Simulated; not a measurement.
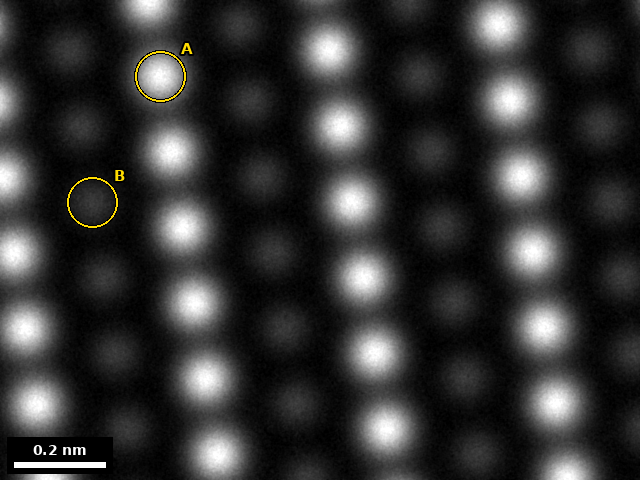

iDPC-like image of TmMg (Pm-3m, No. 221) along [210]. Simulated as the projected potential of neutral atoms (B = 0.8 Å²) blurred by a 0.74 Å probe, the thin-sample limit of integrated differential phase contrast. Shot noise was added. Structure: the input geometry of an electronic-structure calculation (not necessarily at equilibrium).

Question: What lies under each ring?

Answer: A: Tm (1 Tm per 8.37 Å along the beam; the brightest kind). B: Mg (1 Mg per 8.37 Å along the beam; about 20 % of the brightest peak). Brightness is counted from the darkest point of the image.

Timing: the run behind this (2 atoms in its input) took 7.7 s of wall time on 2 threads (processor not recorded). The program was a development build.
